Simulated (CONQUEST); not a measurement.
**A series of single points on MgGeP₂**

System: MgGeP₂ (I-42d, 16 atoms in the cell).
Method: Kohn-Sham DFT of a periodic cell, PBE, PseudoDojo NC PBE, no spin polarisation (CONQUEST 1.3).

The 7 runs differ only in the geometry, by an even scaling of the cell at fixed fractional positions. The structure derives from a Materials Project entry.

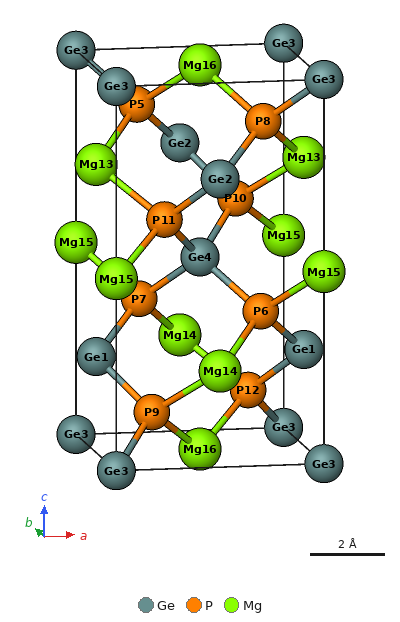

Figure 1. The structure of run 4 (ball-and-stick view of the cell of the calculation, seen slightly off an axis; atoms are numbered from 1 in the order of the input).

**Input of run 4**
```
IO.Title MgGeP2
IO.Coordinates coords.dat
IO.FractionalAtomicCoords T
IO.Iprint 2
IO.Iprint_init 1
General.NumberOfSpecies 3
General.PseudopotentialType hamann
AtomMove.TypeOfRun static
AtomMove.FullStress T
Grid.PointsAlongX 60
Grid.PointsAlongY 60
Grid.PointsAlongZ 100
DM.SolutionMethod diagon
Diag.MPMesh T
Diag.GammaCentred T
Diag.MPMeshX 5
Diag.MPMeshY 5
Diag.MPMeshZ 3
Diag.kT 0.00183747
minE.SCTolerance 1e-6
SC.MaxIters 100
IO.AtomChargeOutput T
%block ChemicalSpeciesLabel
1 72.610 Ge
2 30.970 P
3 24.310 Mg
%endblock
```

Command:
```bash
OMP_NUM_THREADS=1 Conquest
```

Lattice vectors (Å) and fractional positions of run 4:
```
   5.759284    0.000000    0.000000
   0.000000    5.759284    0.000000
   0.000000    0.000000   10.624066
Ge  0.000000  0.500000  0.250000
Ge  0.500000  0.000000  0.750000
Ge  0.000000  0.000000  0.000000
Ge  0.500000  0.500000  0.500000
P   0.250000  0.780437  0.875000
P   0.750000  0.280437  0.375000
P   0.250000  0.719563  0.375000
P   0.750000  0.219563  0.875000
P   0.219563  0.250000  0.125000
P   0.719563  0.750000  0.625000
P   0.280437  0.250000  0.625000
P   0.780437  0.750000  0.125000
Mg  0.000000  0.500000  0.750000
Mg  0.500000  0.000000  0.250000
Mg  0.000000  0.000000  0.500000
Mg  0.500000  0.500000  0.000000
```

Run 5 has the same physical settings and fractional positions; its lattice vectors (Å) are:
```
   5.797426    0.000000    0.000000
   0.000000    5.797426    0.000000
   0.000000    0.000000   10.694426
```

**Results, with one run withheld**

```csv
run,volume per atom (Å³),"free energy per atom, from the lowest run given (meV)",pressure (GPa),gap on the mesh (eV)
1,20.703,54.68,8.48,1.29
2,21.144,34.18,6.43,1.34
3,21.584,19.01,4.61,1.38
4,22.025,8.55,3.05,1.42
5,22.465,?,?,?
6,22.906,0.00,0.17,1.46
7,23.346,1.14,−0.96,1.33
```

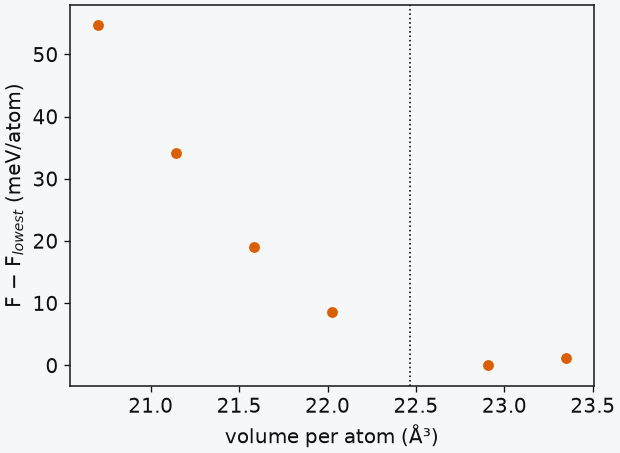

Figure 2. Free energy per atom of the runs given; the dotted line marks run 5.

What should run 5 give?

A cubic polynomial in V^(−2/3) (the Birch–Murnaghan form), fitted to the 6 runs given, misses them by at most 0.01 meV per atom. With x = V^(−2/3) − 0.12768 Å⁻², it reads F = 10.654 + 5430 x + 6.9399e+05 x² + 1.0639e+06 x³ (meV per atom). At run 5 it gives 2.36 meV per atom, and the run itself gives 2.30. The slope of the fit gives a pressure −dF/dV of 1.53 GPa there, and the run prints 1.53 GPa. The fit has its minimum at 22.976 Å³ per atom, where V d²F/dV² gives 64.7 GPa. Cell shape and fractional positions are held, so this is the stiffness under even scaling; the relaxed bulk modulus wasn't computed. The gap on the mesh lies between 1.29 eV (run 1) and 1.46 eV (run 5); run 5 has 1.46 eV. These are gaps of this functional on this mesh, which can miss the band edges; they aren't the measured gap.

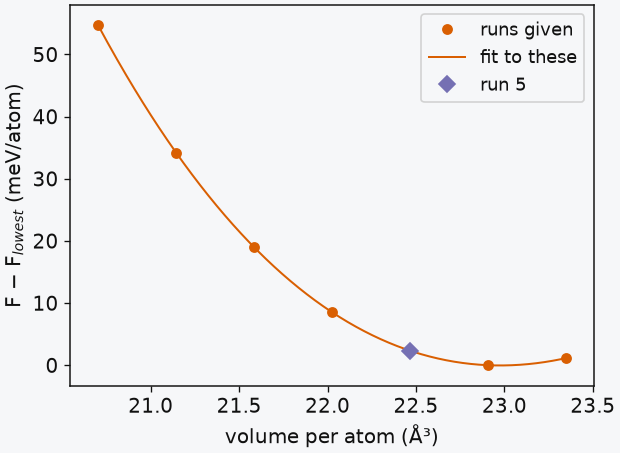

Figure 3. The fit and the withheld run.

**Some lines of the output (run 5)**
```
[...]
      Using Fermi-Dirac smearing
          DFT Total Energy                 :      -650.164969283292294 Ha
          DFT Total Energy                 :      -650.266800536332312 Ha
          DFT Total Energy                 :      -650.272263982683285 Ha
          DFT Total Energy                 :      -650.273067806325571 Ha
          DFT Total Energy                 :      -650.273456384175915 Ha
          DFT Total Energy                 :      -650.273457170110987 Ha
          DFT Total Energy                 :      -650.273457243817347 Ha
      |* DFT total energy        =      -650.273457243817347 Ha
    force: Average pressure:      1.52665703 GPa
```

Notes: With a small basis of atomic orbitals these values can differ much from converged plane-wave results.

Time and hardware: 7 timed runs behind this (PBE equation of state) took 80 to 89 s of wall time each (median 83 s), on one thread of AMD EPYC 9B45 (Zen 5). The hosts were shared, so the times are rough.
